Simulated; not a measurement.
## Density-of-states calculation of CsGdZnSe3 (part 2 of 3)

The same run, continued: CsGdZnSe3 (disordered cell, 18 atoms in the cell); DFT PBE, scalar-relativistic, plane waves, PAW, spin-polarised; cutoff 420 eV, 2×2×2 k-mesh, Gaussian smearing of 0.05 eV, collinear spins. The structure derives from an entry of the Crystallography Open Database. It belongs to a series of runs on one base structure; here: the glass on a finer mesh.

Geometry of the input (Å; fractional positions):
```
8.5617  0.0000  0.0000
0.0000  8.5617  0.0000
0.0000  0.0000  8.5617
Cs 0.2515  0.1967  0.8278
Cs 0.7226  1.0098  0.8237
Cs 0.7260  0.9536  0.3631
Gd 0.3263  0.5976  0.2881
Gd 0.0335  0.6300  0.6624
Gd 0.8510  0.4455  0.1147
Se 0.4843  0.3231  0.1975
Se 0.9535  0.1406  0.1124
Se 0.3753  0.5900  0.6348
Se 0.0424  0.4478  0.3958
Se 0.0605  0.9435  0.5747
Se 0.8279  0.4032  0.7930
Se 0.1177  0.6580  1.0200
Se 0.5817  0.6878  0.0938
Se 0.3768  0.1141  0.3596
Zn 0.6859  0.6166  0.6235
Zn 0.0980  0.1380  0.3526
Zn 0.3777  0.6410  0.9082
```

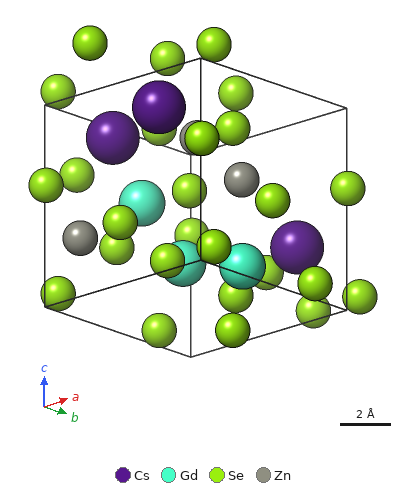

**Figure 1.** The structure as given in the input (spheres-only view of the cell of the calculation, seen at an oblique angle; bonded neighbours outside the cell are drawn too).

Output, continued:
```
--- Stress (GPa, compression-positive) ---
        0.533865       0.001206      -0.057545
        0.001205       0.474335       0.483224
       -0.057546       0.483223       0.139276
  P = ⅓ Tr σ = 0.3825 GPa (3.825 kbar)
--- Band table (eV; the first three rows and the last of 16) ---
  k-point 0 ↑: bands = ["-41.5079", "-41.4460", "-41.4285", "-41.3010", "-41.2875", "-41.2869", "-41.2462", "-41.2443", "-41.2437", "-41.2435", "-41.2274", "-41.2066", "-41.2051", "-41.1996", "-41.1907", "-41.1785", "-41.1650", "-41.1458", "-41.1331", "-41.1306", "-41.1274", "-41.0797", "-41.0779", "-40.9939", "-40.9920", "-40.7469", "-40.7398", "-40.7362", "-40.7152", "-40.7117", "-40.4073", "-40.3963", "-40.3917", "-40.3540", "-40.3506", "-40.3119", "-40.2948", "-40.2891", "-40.2834", "-40.2791",
      "-40.2630", "-40.2273", "-40.2234", "-40.2106", "-40.2101", "-39.3605", "-39.0478", "-38.7682", "-16.8550", "-16.8335", "-16.7864", "-16.5437", "-16.4939", "-16.4483", "-16.3224", "-16.2352", "-16.1910", "-15.8083", "-15.5890", "-15.1847", "-7.5250", "-6.8637", "-6.5231", "-6.3966", "-6.1215", "-5.7812", "-5.6649", "-5.5857", "-5.2032", "-2.8292", "-2.8029", "-2.6431", "-2.4881", "-2.3982", "-2.3691", "-2.1547", "-2.1107", "-1.9932", "-1.4175", "-1.3803",
      "-1.3702", "-1.3515", "-1.3299", "-0.4837", "-0.4487", "-0.4271", "-0.4177", "-0.3876", "-0.1840", "-0.1474", "-0.1208", "-0.0713", "-0.0628", "0.9739", "1.3098", "1.3232", "1.3348", "1.3507", "1.3583", "1.3725", "1.4097", "1.4864", "1.5368", "1.5519", "1.5577", "1.5808", "1.5873", "1.6444", "1.6729", "1.8099", "1.8201", "1.8388", "1.8492", "1.8763", "1.9035", "1.9646", "2.0448", "2.1661", "2.2670", "2.6634",
      "3.1149", "3.1785", "3.2381", "3.4359", "3.5443", "3.5618", "3.7017", "3.8581", "3.9393", "3.9840", "4.2297", "4.3556", "4.4957", "4.5796", "4.7082", "4.8429", "4.8671", "5.0524", "5.1782", "5.4135", "5.8500", "7.3953", "7.5490", "7.7700", "8.1403", "8.1939", "8.2271", "8.3021", "8.4596", "8.5865", "8.8727", "9.0348", "9.1107", "9.2911", "9.3069", "9.4949", "9.7350", "9.7502", "9.8712", "10.0230",
      "10.1276", "10.2439", "10.4699", "10.6075", "10.7930", "10.8658", "10.9871", "11.1324", "11.2454", "11.3512", "11.3892", "11.5363", "11.5957", "11.8656", "11.9533", "12.1086", "12.1430", "12.2899", "12.3264", "12.4200", "12.5257", "12.7417", "12.7938", "12.9655", "13.0550", "13.1947", "13.3110", "13.3556", "13.5544", "13.5689", "13.7970", "13.9739", "14.1148", "14.1789", "14.3020", "14.4287", "14.5544", "14.7032", "14.9770", "15.0261",
      "15.0400", "15.1564", "15.3492", "15.5223", "15.5527", "15.6435", "15.7484", "15.8423", "15.9124", "16.1966", "16.2736", "16.4265", "16.5045", "16.5992", "16.7303", "16.9116", "16.9439", "17.0310", "17.0996", "17.2187", "17.2888", "17.4738", "17.5052", "17.6736", "17.7129", "17.8386", "17.9593", "18.0374", "18.0949", "18.2298", "18.2933", "18.3754", "18.4234", "18.4718", "18.5417", "18.6589", "18.8831", "18.9061", "18.9712", "19.0835",
      "19.1367", "19.1530", "19.2728", "19.3845", "19.3916", "19.5614", "19.5942", "19.6954", "19.8119", "19.8333", "19.9264", "19.9352", "20.0132", "20.0975", "20.2141", "20.2746", "20.3748"]
  k-point 1 ↑: bands = ["-41.5079", "-41.4460", "-41.4285", "-41.3010", "-41.2875", "-41.2869", "-41.2462", "-41.2443", "-41.2437", "-41.2435", "-41.2274", "-41.2066", "-41.2051", "-41.1996", "-41.1907", "-41.1785", "-41.1650", "-41.1458", "-41.1331", "-41.1306", "-41.1274", "-41.0797", "-41.0779", "-40.9939", "-40.9920", "-40.7469", "-40.7398", "-40.7362", "-40.7152", "-40.7117", "-40.4073", "-40.3963", "-40.3917", "-40.3540", "-40.3506", "-40.3119", "-40.2948", "-40.2891", "-40.2834", "-40.2791",
      "-40.2630", "-40.2273", "-40.2234", "-40.2106", "-40.2101", "-39.3605", "-39.0478", "-38.7682", "-16.8550", "-16.8335", "-16.7865", "-16.5438", "-16.4937", "-16.4476", "-16.3235", "-16.2351", "-16.1909", "-15.8075", "-15.5890", "-15.1858", "-7.5247", "-6.7676", "-6.6076", "-6.3991", "-6.1079", "-5.8129", "-5.7016", "-5.5379", "-5.2098", "-2.8040", "-2.7740", "-2.6506", "-2.4830", "-2.3965", "-2.3789", "-2.1773", "-2.0974", "-2.0592", "-1.4443", "-1.3815",
      "-1.3684", "-1.3533", "-1.3297", "-0.4831", "-0.4503", "-0.4271", "-0.4191", "-0.3864", "-0.1839", "-0.1462", "-0.1184", "-0.0718", "-0.0625", "0.8809", "1.3045", "1.3252", "1.3291", "1.3513", "1.3551", "1.3754", "1.3918", "1.4616", "1.5351", "1.5468", "1.5691", "1.5806", "1.5870", "1.6492", "1.6740", "1.8165", "1.8189", "1.8431", "1.8658", "1.8772", "1.9079", "1.9601", "2.0510", "2.1652", "2.6367", "2.8337",
      "2.9959", "3.1020", "3.2286", "3.3750", "3.5222", "3.5515", "3.7271", "3.8899", "3.9859", "4.0536", "4.1943", "4.2810", "4.5122", "4.6270", "4.6837", "4.8337", "4.8863", "5.0669", "5.1155", "5.3779", "5.9372", "7.4067", "7.5169", "7.8034", "7.8837", "8.0799", "8.2124", "8.4090", "8.5202", "8.6720", "8.9587", "9.0427", "9.1236", "9.2372", "9.3658", "9.4707", "9.5706", "9.7560", "9.8584", "9.9708",
      "10.0023", "10.2440", "10.3836", "10.4056", "10.6248", "10.8122", "10.9154", "11.2198", "11.2387", "11.3548", "11.3890", "11.4624", "11.7241", "11.8566", "11.9717", "12.0117", "12.1387", "12.2778", "12.3639", "12.4078", "12.6906", "12.7159", "12.8211", "12.9675", "13.0050", "13.2591", "13.3290", "13.3785", "13.5617", "13.6296", "13.7929", "13.9447", "14.0166", "14.2048", "14.3877", "14.4694", "14.6875", "14.9586", "15.0275", "15.0553",
      "15.2015", "15.2579", "15.3736", "15.5150", "15.6153", "15.7677", "15.8144", "15.9403", "16.0768", "16.1874", "16.2726", "16.3668", "16.4297", "16.5896", "16.6990", "16.8658", "16.9285", "17.0388", "17.0968", "17.1695", "17.3527", "17.3631", "17.4676", "17.7570", "17.8001", "17.8432", "17.9445", "17.9643", "18.0329", "18.1749", "18.2541", "18.3865", "18.5176", "18.5586", "18.6131", "18.7687", "18.8430", "18.9342", "18.9837", "19.0477",
      "19.0988", "19.2401", "19.3116", "19.3552", "19.4262", "19.5663", "19.5982", "19.6889", "19.7417", "19.8806", "19.9504", "20.0330", "20.0746", "20.2183", "20.2772", "20.3700", "20.4281"]
  k-point 2 ↑: bands = ["-41.5079", "-41.4460", "-41.4285", "-41.3010", "-41.2875", "-41.2869", "-41.2462", "-41.2443", "-41.2437", "-41.2435", "-41.2274", "-41.2066", "-41.2051", "-41.1996", "-41.1907", "-41.1785", "-41.1650", "-41.1458", "-41.1331", "-41.1306", "-41.1274", "-41.0797", "-41.0779", "-40.9939", "-40.9920", "-40.7469", "-40.7398", "-40.7362", "-40.7152", "-40.7117", "-40.4073", "-40.3963", "-40.3917", "-40.3540", "-40.3506", "-40.3119", "-40.2948", "-40.2891", "-40.2834", "-40.2791",
      "-40.2630", "-40.2273", "-40.2234", "-40.2106", "-40.2101", "-39.3605", "-39.0478", "-38.7682", "-16.8550", "-16.8335", "-16.7864", "-16.5437", "-16.4940", "-16.4483", "-16.3224", "-16.2352", "-16.1911", "-15.8081", "-15.5889", "-15.1846", "-7.5196", "-6.8707", "-6.5235", "-6.3911", "-6.1147", "-5.7797", "-5.7097", "-5.5629", "-5.1990", "-2.8269", "-2.8043", "-2.6280", "-2.4837", "-2.3985", "-2.3692", "-2.1581", "-2.1153", "-1.9931", "-1.4181", "-1.3799",
      "-1.3701", "-1.3512", "-1.3304", "-0.4843", "-0.4512", "-0.4248", "-0.4181", "-0.3881", "-0.1817", "-0.1474", "-0.1171", "-0.0707", "-0.0628", "0.9739", "1.3154", "1.3305", "1.3354", "1.3515", "1.3590", "1.3764", "1.4074", "1.5222", "1.5366", "1.5538", "1.5702", "1.5806", "1.5938", "1.6477", "1.6756", "1.7971", "1.8204", "1.8320", "1.8379", "1.8752", "1.9129", "1.9576", "2.0296", "2.1439", "2.2429", "2.5807",
      "3.0618", "3.1994", "3.3198", "3.4859", "3.5756", "3.5938", "3.6368", "3.8005", "3.9336", "3.9976", "4.0954", "4.2922", "4.5940", "4.6209", "4.7286", "4.7765", "4.8924", "5.0807", "5.1390", "5.4697", "5.9980", "7.3882", "7.6170", "7.7317", "7.9930", "8.1965", "8.3379", "8.3551", "8.4780", "8.7315", "8.8674", "8.9219", "9.0825", "9.2127", "9.3137", "9.4464", "9.7706", "9.8237", "9.9162", "9.9416",
      "10.3212", "10.4054", "10.4602", "10.4723", "10.5643", "10.7485", "10.8964", "11.0095", "11.2399", "11.3540", "11.4676", "11.5528", "11.6394", "11.6694", "11.9252", "11.9899", "12.1910", "12.2566", "12.3354", "12.5045", "12.6267", "12.7445", "12.9278", "12.9391", "13.1203", "13.2384", "13.3054", "13.4192", "13.6055", "13.8243", "13.8578", "13.9704", "14.1056", "14.2324", "14.3222", "14.5418", "14.5805", "14.7256", "14.8344", "14.9217",
      "15.0053", "15.1492", "15.2935", "15.3642", "15.5023", "15.6025", "15.7170", "15.8231", "16.1039", "16.2154", "16.2845", "16.3704", "16.5145", "16.5429", "16.6690", "16.7386", "16.9541", "17.0469", "17.1399", "17.1714", "17.1807", "17.3785", "17.6127", "17.6670", "17.7030", "17.7895", "17.9621", "18.0780", "18.1002", "18.1434", "18.2322", "18.2782", "18.3305", "18.4163", "18.5477", "18.5835", "18.8376", "18.9078", "18.9606", "19.1140",
      "19.1298", "19.2178", "19.2308", "19.3010", "19.4075", "19.4268", "19.6099", "19.6595", "19.7576", "19.8562", "19.8789", "19.9193", "20.0473", "20.0987", "20.2585", "20.3333", "20.4629"]
  k-point 7 ↓: bands = ["-41.5095", "-41.4490", "-41.4295", "-41.3015", "-41.2874", "-41.2861", "-41.2487", "-41.2466", "-41.2439", "-41.2431", "-41.2280", "-41.2072", "-41.2050", "-41.1996", "-41.1917", "-41.1769", "-41.1665", "-41.1482", "-41.1339", "-41.1318", "-41.1287", "-41.0820", "-41.0805", "-40.9928", "-40.9909", "-40.7486", "-40.7416", "-40.7378", "-40.7166", "-40.7134", "-40.4059", "-40.3958", "-40.3905", "-40.3545", "-40.3515", "-40.3123", "-40.2957", "-40.2908", "-40.2832", "-40.2799",
      "-40.2635", "-40.2283", "-40.2248", "-40.2105", "-40.2100", "-36.3240", "-36.0001", "-35.7264", "-15.8068", "-15.5898", "-15.1849", "-14.6743", "-14.6467", "-14.5991", "-14.3448", "-14.3042", "-14.2558", "-14.1360", "-14.0493", "-14.0098", "-7.5074", "-6.7141", "-6.5688", "-6.4163", "-6.0725", "-5.7960", "-5.6180", "-5.5651", "-5.1634", "-2.7872", "-2.7597", "-2.6318", "-2.4881", "-2.4125", "-2.3864", "-2.1836", "-2.0785", "-2.0591", "-1.4381", "-1.3822",
      "-1.3692", "-1.3492", "-1.3299", "-0.4825", "-0.4478", "-0.4357", "-0.4164", "-0.3948", "-0.2115", "-0.1371", "-0.1119", "-0.0686", "-0.0583", "1.0221", "1.5165", "1.8809", "2.0960", "2.7910", "2.8495", "3.0038", "3.1422", "3.1871", "3.4217", "3.4940", "3.5288", "3.7594", "3.9475", "4.0296", "4.1549", "4.2182", "4.3278", "4.5653", "4.5868", "4.7734", "4.8861", "4.9555", "5.0221", "5.1906", "5.4040", "6.2002",
      "6.4608", "6.4828", "6.5056", "6.5193", "6.5508", "6.5572", "6.5847", "6.7332", "6.7441", "6.7558", "6.7835", "6.8050", "6.8607", "6.9050", "6.9935", "7.0028", "7.0283", "7.0525", "7.0954", "7.1679", "7.2050", "7.6426", "7.9373", "8.1608", "8.3933", "8.5167", "8.7250", "8.8385", "8.9196", "8.9810", "9.0726", "9.1944", "9.4188", "9.5340", "9.5661", "9.7354", "9.8172", "10.0463", "10.2644", "10.3618",
      "10.4482", "10.5764", "10.6953", "10.8087", "10.8555", "11.0463", "11.1747", "11.2359", "11.4398", "11.5182", "11.5793", "11.6441", "11.7465", "11.9286", "12.0730", "12.1634", "12.3393", "12.3865", "12.5220", "12.7799", "12.8434", "12.9524", "13.0269", "13.1451", "13.2495", "13.4428", "13.5256", "13.7380", "13.8158", "13.9283", "14.1823", "14.2226", "14.3516", "14.5724", "14.6613", "14.7472", "14.8780", "15.0638", "15.2315", "15.2618",
      "15.3895", "15.4505", "15.5883", "15.7774", "15.7909", "15.8725", "15.9736", "16.0497", "16.1881", "16.2702", "16.3836", "16.4623", "16.5282", "16.5631", "16.6556", "16.9275", "17.0047", "17.0472", "17.1768", "17.2885", "17.3975", "17.4550", "17.5307", "17.6916", "17.8526", "17.9704", "18.0458", "18.0869", "18.1388", "18.3191", "18.4295", "18.4374", "18.5026", "18.5208", "18.6066", "18.7941", "18.8201", "18.8951", "19.0194", "19.1342",
      "19.1431", "19.1999", "19.3003", "19.3759", "19.4080", "19.5071", "19.6194", "19.7106", "19.7447", "19.7840", "19.9152", "20.0090", "20.1599", "20.3158", "20.4142", "20.4885", "20.5244"]
--- Löwdin populations: 18 sites ---
  site symbol       q [e]    m [muB]
     0     Cs      8.2464    -0.0004
     1     Cs      8.2422     0.0003
     2     Cs      8.2716     0.0018
     3     Gd     17.3127     6.9533
     4     Gd     17.5914     6.9876
     5     Gd     17.3341     6.9804
     6     Se     16.3120    -0.0173
     7     Se     16.8330    -0.0040
     8     Se     16.8168     0.0048
     9     Se     16.5276    -0.0036
    10     Se     16.8776     0.0007
    11     Se     16.6779     0.0127
    12     Se     16.6505    -0.0125
    13     Se     16.7268    -0.0013
    14     Se     16.5713     0.0114
    15     Zn     11.3724     0.0102
    16     Zn     10.7842     0.0020
    17     Zn     10.7784    -0.0004
  spilling = 0.004111 (of n_electrons = 261.000000)
```

Cost: the PBE single point behind this (18 atoms in its input) needed 1.7 min on 8 threads of Arm Neoverse V1, with a peak memory of 5.4 GiB. Launch command: `dft run input.yaml --threads 8 --pin off --max-ram 14336MiB --backend cpu --events-out ev --progress --plain --runs-dir out`. The host was shared with other jobs. The program was a development build.
